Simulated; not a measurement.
## Al$_{2}$O$_{3}$: geometry relaxation (part 1 of 2)

- system: Al$_{2}$O$_{3}$ (R-3c, 10 atoms in the cell)
- method: DFT PBE, scalar-relativistic, plane waves, PAW, no spin polarisation

The structure derives from an entry of the Crystallography Open Database. Figures and captions count atoms from 1; the log counts them from 0 in places.

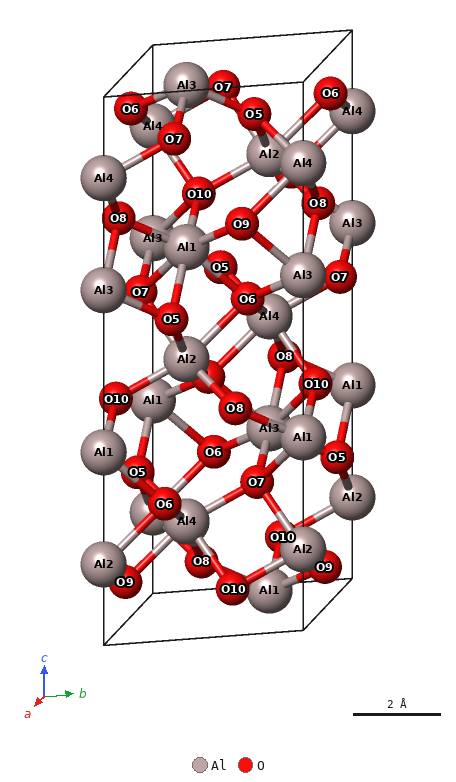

Fig. 1: The starting structure (ball-and-stick view of the cell 3 times as large as that of the calculation, set on its symmetry axes, seen slightly off an axis; atoms are numbered from 1 in the order of the input).

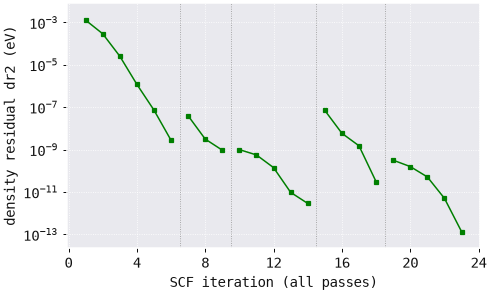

Fig. 2: Convergence of the self-consistent field: density residual dr2 against the SCF iteration. The dotted lines part the SCF passes of the relaxation: geometry steps, rejected trials and re-solves on a re-selected basis. The 5 passes take 3 to 6 iterations each, 23 in all.

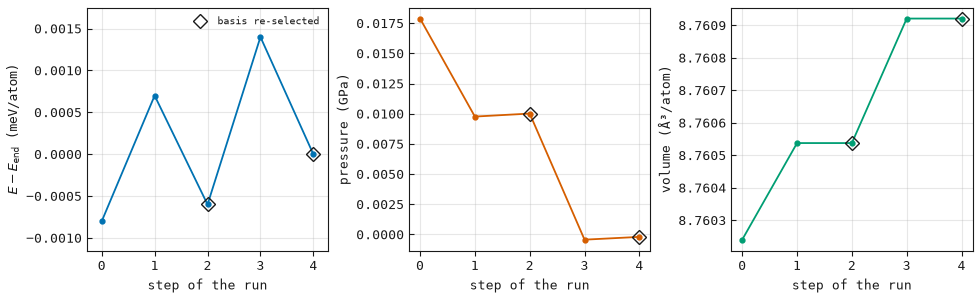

Fig. 3: Progress of the relaxation, step by step (the first geometry is step 0 here and step 1 in the log). After 2 geometry steps the energy has risen by next to nothing (0.0 meV per atom). The largest force component goes from 0.00059 to 0.00031 eV/Å. Pressure: 0.02 GPa at the start and 0.00 GPa at the end. The atoms keep their places (all moves are under 0.005 Å). The cell doesn't change. The space group stays R-3c (No. 167). The energy change given includes the shifts at the re-selections in mid-walk, which come without any move. A last SCF at the same geometry on a re-selected plane-wave basis shifts the energy by next to nothing (0.0 meV per atom).

The input that produced these results follows, with the program's output.

## The input
```yaml
crystal:
  lattice:
    - [2.4043547054, 1.3881548364, 4.3744984103]
    - [-2.4043547054, 1.3881548364, 4.3744984103]
    - [0.0, -2.7763096728, 4.3744984103]
  atoms:
    - { symbol: Al, position: [0.3521453523, 0.3521453523, 0.3521453523] }
    - { symbol: Al, position: [0.1478546477, 0.1478546477, 0.1478546477] }
    - { symbol: Al, position: [0.6478546477, 0.6478546477, 0.6478546477] }
    - { symbol: Al, position: [0.8521453523, 0.8521453523, 0.8521453523] }
    - { symbol: O, position: [0.5561715154, 0.9438284846, 0.25] }
    - { symbol: O, position: [0.25, 0.5561715154, 0.9438284846] }
    - { symbol: O, position: [0.9438284846, 0.25, 0.5561715154] }
    - { symbol: O, position: [0.4438284846, 0.0561715154, 0.75] }
    - { symbol: O, position: [0.75, 0.4438284846, 0.0561715154] }
    - { symbol: O, position: [0.0561715154, 0.75, 0.4438284846] }
basis:
  ecutwfc: 420
kpoints:
  mp_grid: { grid: [6, 6, 6] }
hamiltonian:
  xc: pbe
scf:
  occupations: { method: fixed }
output:
  forces: true
  stress: true
  eigenvalues: true
relax:
  adjacent_minimum: "off"
  f_tol: 0.001
  max_steps: 60
  cell: { stress_tol: 0.01 }
```

Launch command:
```bash
dft run input.yaml --threads 2 --pin off --max-ram 5120MiB --backend cpu --events-out ev --progress --plain --runs-dir out
```

## Output
```
Engine: dft, aarch64-unknown-linux-gnu
Pseudopotentials: kind: paw
Pseudopotential: Al, paw, valence charge 3, recommended cutoff 420 eV (normal), Al.paw
Pseudopotential: O, paw, valence charge 6, recommended cutoff 420 eV (normal), O.paw
Functional definition: PBE
  parameter kappa = 0.804
  parameter beta = 0.06672455060314922
  exchange = pbe_x(kappa = kappa, mu = beta*pi^2/3)
  correlation = pbe_c(beta = beta)
Crystal: 10 atoms, lattice volume = 87.602 Å³
Basis set: ecut = 420 eV, 1707 PW (Γ), exchange–correlation on 72×72×72 points (8 copies of the dense FFT grid, shifted against one another)
Bands: 34, of which v1, the nominal top of the filled ones, is band 24 counted from 1 (23 counted from 0)
Symmetry: 12 space group operations
Space group: R-3c (ITA 167), of the structure as read, at distance tolerance 4.4e-5 Å
k-points: 32 of 216
Non-local potential: Al, projectors of the file, l = 0: 2, l = 1: 2, l = 2: 1
Non-local potential: O, projectors of the file, l = 0: 2, l = 1: 2, l = 2: 1
PAW form: soft (Blöchl's): semilocal exchange-correlation on the pseudo side does not see the compensation charge
PAW one-centre angular grid: Al, 110 points (default); XC on 64 Gauss nodes
PAW one-centre angular grid: O, 110 points (default); XC on 64 Gauss nodes
Initial density: superposition of atomic densities (neutral atoms: chi_scale 0, normalization atom), corrected by the library's trained network
Initial wavefunctions: pseudopotential atomic-orbital guess
Functional: x = pbe(κ = 0.804, μ = 0.2195149727645171), c = pbe(β = 0.06672455060314922)
SCF iter   1: F=—  HF=-5569.606537 eV  |F-HF|=—  |Δ(HF+E_count)|=         —  Δρ=1.67e-3  dr2=1.28e-3  ethr=1.77e-3  ⟨swp⟩=5.1  Hψ=4334  notcnv=0  defer=226
preconditioner: auto → Resta (q_TF=auto, 2.468 Å⁻¹)  ε∞=3.5  [insulator: Δε(μ)=5.842 eV  Ē_g=17.256 eV  n_scr=20 (ndim 8)  ℏωp=27.5 eV  f_vac=0.000  ε∞_Penn≈3.5]
SCF iter   2: F=—  HF=-5569.608198 eV  |F-HF|=—  |Δ(HF+E_count)|=   1.66e-3  Δρ=8.65e-4  dr2=2.92e-4  ethr=2.66e-6  ⟨swp⟩=2.3  Hψ=2186  notcnv=0  defer=256
SCF iter   3: F=—  HF=-5569.608804 eV  |F-HF|=—  |Δ(HF+E_count)|=   6.06e-4  Δρ=2.19e-4  dr2=2.56e-5  ethr=6.08e-7  ⟨swp⟩=2.0  Hψ=1597  notcnv=0  defer=256
SCF iter   4: F=—  HF=-5569.608866 eV  |F-HF|=—  |Δ(HF+E_count)|=   6.26e-5  Δρ=4.98e-5  dr2=1.20e-6  ethr=5.34e-8  ⟨swp⟩=2.0  Hψ=1530  notcnv=0  defer=220
iter 5 did not close the SCF: its close was put off for the readings that it lacked (scf_convergence_deferred on its scf_iter line)
SCF iter   5: F=-5569.608867 eV  HF=-5569.608868 eV  |F-HF|=4.35e-8  |Δ(HF+E_count)|=   1.11e-6  Δρ=1.29e-5  dr2=7.33e-8  ethr=2.50e-9  ⟨swp⟩=2.0  Hψ=1717  notcnv=0  defer=235
SCF iter   6: F=-5569.608867 eV  HF=-5569.608867 eV  |F-HF|=1.43e-9  |Δ(HF+E_count)|=   1.35e-8  Δρ=2.32e-6  dr2=2.75e-9  ethr=1.53e-10  ⟨swp⟩=11.5  Hψ=6670  notcnv=0
SCF 1 converged in 6 iterations: F = -5569.608867 eV  dr2 = 2.75e-9
  greatest PAW one-centre occupation: 0.858 electrons in one spin orbital (limit 2), on the O atom at site 9 (counted from 0), in its partial waves of l = 0
relax step   1: F+E_penalty+E_count = -5569.60886750 eV  Δ(F+E_penalty+E_count) = +0.000e0 eV  max|allowed force component| = 5.855e-4 eV/Å  Δτ_max = 0.0000 Å  P = +0.018 GPa  Ω = 87.602 Å³  (6 SCF iters, dr2 threshold 1.00e-7 eV, accepted)
Crystal: 10 atoms, lattice volume = 87.605 Å³
Initial density: handed on by an earlier stage of this run
Initial wavefunctions: those handed on with the density
iter 1 solved again at ethr=8.26e-11 eV; its pass at ethr=3.10e-3 eV (dr2=3.96e-8 eV) is discarded
SCF iter   1: F=—  HF=-5569.608819 eV  |F-HF|=—  |Δ(HF+E_count)|=         —  Δρ=7.45e-6  dr2=3.94e-8  ethr=8.26e-11  ⟨swp⟩=2.2  Hψ=3893  notcnv=0
preconditioner: auto → Resta (q_TF=auto, 2.468 Å⁻¹)  ε∞=3.5  [insulator: Δε(μ)=5.850 eV  Ē_g=17.233 eV  n_scr=20 (ndim 8)  ℏωp=27.5 eV  f_vac=0.000  ε∞_Penn≈3.5]
SCF iter   2: F=—  HF=-5569.608852 eV  |F-HF|=—  |Δ(HF+E_count)|=   3.29e-5  Δρ=2.09e-6  dr2=3.14e-9  ethr=8.21e-11  ⟨swp⟩=2.0  Hψ=1725  notcnv=0
SCF iter   3: F=-5569.608852 eV  HF=-5569.608852 eV  |F-HF|=1.76e-10  |Δ(HF+E_count)|=  5.41e-10  Δρ=1.06e-6  dr2=9.38e-10  ethr=2.21e-12  ⟨swp⟩=5.0  Hψ=4100  notcnv=0
SCF 2 converged in 3 iterations: F = -5569.608852 eV  dr2 = 9.38e-10
  greatest PAW one-centre occupation: 0.858 electrons in one spin orbital (limit 2), on the O atom at site 8 (counted from 0), in its partial waves of l = 0
relax step   2: F+E_penalty+E_count = -5569.60885172 eV  Δ(F+E_penalty+E_count) = +1.578e-5 eV  max|allowed force component| = 5.448e-4 eV/Å  Δτ_max = 0.0000 Å  P = +0.010 GPa  Ω = 87.605 Å³  energy of the carried Pulay correction = -1.606e-5 eV  (3 SCF iters, dr2 threshold 1.06e-9 eV, accepted)
Initial wavefunctions: pseudopotential atomic-orbital guess (no wavefunctions were taken with the density)
iter 1 solved again at ethr=2.24e-8 eV; its pass at ethr=3.10e-3 eV (dr2=1.07e-5 eV) is discarded
SCF iter   1: F=—  HF=-5569.608833 eV  |F-HF|=—  |Δ(HF+E_count)|=         —  Δρ=1.27e-6  dr2=9.96e-10  ethr=2.24e-8  ⟨swp⟩=3.0  Hψ=7204  notcnv=0  defer=250
preconditioner: auto → Resta (q_TF=auto, 2.468 Å⁻¹)  ε∞=3.5  [insulator: Δε(μ)=5.850 eV  Ē_g=17.262 eV  n_scr=20 (ndim 8)  ℏωp=27.5 eV  f_vac=0.000  ε∞_Penn≈3.5]
SCF iter   2: F=—  HF=-5569.608865 eV  |F-HF|=—  |Δ(HF+E_count)|=   3.20e-5  Δρ=9.21e-7  dr2=5.59e-10  ethr=2.07e-12  ⟨swp⟩=3.0  Hψ=2292  notcnv=0  defer=238
SCF iter   3: F=—  HF=-5569.608865 eV  |F-HF|=—  |Δ(HF+E_count)|=  8.19e-12  Δρ=3.68e-7  dr2=1.41e-10  ethr=1.16e-12  ⟨swp⟩=2.9  Hψ=1721  notcnv=0  defer=238
SCF iter   4: F=—  HF=-5569.608865 eV  |F-HF|=—  |Δ(HF+E_count)|=  1.00e-11  Δρ=1.58e-7  dr2=9.61e-12  ethr=1.00e-12  ⟨swp⟩=1.6  Hψ=1280  notcnv=0  defer=238
SCF iter   5: F=-5569.608865 eV  HF=-5569.608865 eV  |F-HF|=9.09e-13  |Δ(HF+E_count)|=  7.28e-12  Δρ=6.97e-8  dr2=2.88e-12  ethr=1.00e-12  ⟨swp⟩=14.6  Hψ=7248  notcnv=0
SCF 3 converged in 5 iterations: F = -5569.608865 eV  dr2 = 2.88e-12
relax step   3: F+E_penalty+E_count = -5569.60886547 eV  Δ(F+E_penalty+E_count) = -1.375e-5 eV  max|allowed force component| = 5.301e-4 eV/Å  Δτ_max = 0.0000 Å  P = +0.010 GPa  Ω = 87.605 Å³  stress off target by 1.01e-2 GPa  SCF on the basis re-selected at this cell (its energy is not comparable with the rows above)  (5 SCF iters)
basis re-selected at this cell: Δ(F+E_penalty+E_count) = -1.375e-5 eV, ΔP = +0.000 GPa vs the last step (what re-selecting the basis moved, of the pressure what is left beyond the Pulay correction that the steps carried, after the strain that the cell walked since its last selection, with what the two solves' SCF thresholds leave and, on support functions, any second-order correction that the steps lacked; it is no measure of the basis error at this ecutwfc). This SCF's stress stands 1.01e-2 GPa from its target on what of the cell is left free (relax.cell.stress_tol is 1.00e-2 GPa) and its largest allowed force component is 5.30e-4 eV/Å (relax.f_tol is 1.00e-3 eV/Å): not within both, so this SCF does not close the relaxation
Crystal: 10 atoms, lattice volume = 87.609 Å³
iter 1 solved again at ethr=1.51e-10 eV; its pass at ethr=3.10e-3 eV (dr2=7.26e-8 eV) is discarded
SCF iter   1: F=—  HF=-5569.608812 eV  |F-HF|=—  |Δ(HF+E_count)|=         —  Δρ=9.49e-6  dr2=7.04e-8  ethr=1.51e-10  ⟨swp⟩=2.5  Hψ=4048  notcnv=0
SCF iter   2: F=—  HF=-5569.608845 eV  |F-HF|=—  |Δ(HF+E_count)|=   3.28e-5  Δρ=2.56e-6  dr2=5.88e-9  ethr=1.47e-10  ⟨swp⟩=2.1  Hψ=1562  notcnv=0
SCF iter   3: F=—  HF=-5569.608845 eV  |F-HF|=—  |Δ(HF+E_count)|=   1.57e-9  Δρ=1.22e-6  dr2=1.51e-9  ethr=1.23e-11  ⟨swp⟩=2.0  Hψ=1541  notcnv=0
SCF iter   4: F=-5569.608845 eV  HF=-5569.608845 eV  |F-HF|=2.46e-11  |Δ(HF+E_count)|=  1.90e-10  Δρ=2.02e-7  dr2=3.06e-11  ethr=1.00e-12  ⟨swp⟩=4.0  Hψ=4395  notcnv=0
SCF 4 converged in 4 iterations: F = -5569.608845 eV  dr2 = 3.06e-11
relax step   4: F+E_penalty+E_count = -5569.60884522 eV  Δ(F+E_penalty+E_count) = +2.025e-5 eV  max|allowed force component| = 3.120e-4 eV/Å  Δτ_max = 0.0000 Å  P = -0.000 GPa  Ω = 87.609 Å³  energy of the carried Pulay correction = -2.039e-5 eV  (4 SCF iters, dr2 threshold 2.57e-10 eV, accepted)
iter 1 solved again at ethr=2.27e-8 eV; its pass at ethr=3.10e-3 eV (dr2=1.09e-5 eV) is discarded
```

Run time: a run of the PBE cell relaxation behind this (10 atoms in its input) took 15 s of wall time on 2 threads of Arm Neoverse V1. The host was shared, and the program was a development build.
